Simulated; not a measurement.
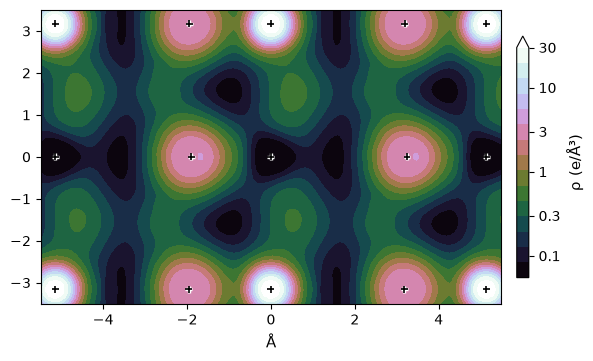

The valence pseudo-density on a plane through atoms (crosses mark nuclei in the plane).

Computed with an electronic-structure code, DFT r2SCAN, scalar-relativistic, plane waves, PAW.

Candidates:
A. Al$_{3}$Ru$_{2}$, a = 3.08 Å, b = 3.08 Å, c = 14.27 Å, α = 90.00°, β = 90.00°, γ = 90.00°. Space group I4/mmm; a structure from a database of computed crystals, not necessarily the ambient phase; computed without spin polarisation.
B. BaTiO$_{3}$, a = 5.57 Å, b = 5.57 Å, c = 6.83 Å, α = 90.00°, β = 90.00°, γ = 120.00°. Space group R3m; changed on purpose from its base cell (volume × 0.94, shape and atoms relaxed); computed pressure about 9 GPa in this cell; computed without spin polarisation.
C. AlGa$_{3}$N$_{4}$, a = 5.14 Å, b = 3.16 Å, c = 5.48 Å, α = 90.00°, β = 90.04°, γ = 90.00°. Space group Pm; a structure from a database of computed crystals, not necessarily the ambient phase.

Question: Which candidate gave the map?

Answer: Candidate C: AlGa$_{3}$N$_{4}$ on the (011) plane of the conventional cell, which holds Al, Ga and N. Al–N (1.90 Å): ρ at the midpoint is about 0.7 e/Å³. Ga–N (1.95 Å): ρ is about 0.77 e/Å³ halfway.

Wall time of the runs: r2SCAN fixed-volume relaxation (5 atoms), 2 min on one thread of AMD EPYC 7R43 (Zen 3); r2SCAN cell relaxation (8 atoms), 2.4 min on 2 threads of Arm Neoverse V1; r2SCAN single point (5 atoms), 5.2 min on one thread of Intel Xeon Platinum 8259CL (Skylake/Cascade Lake). This isn't a like-for-like benchmark. The hosts were shared, and the program was a development build.
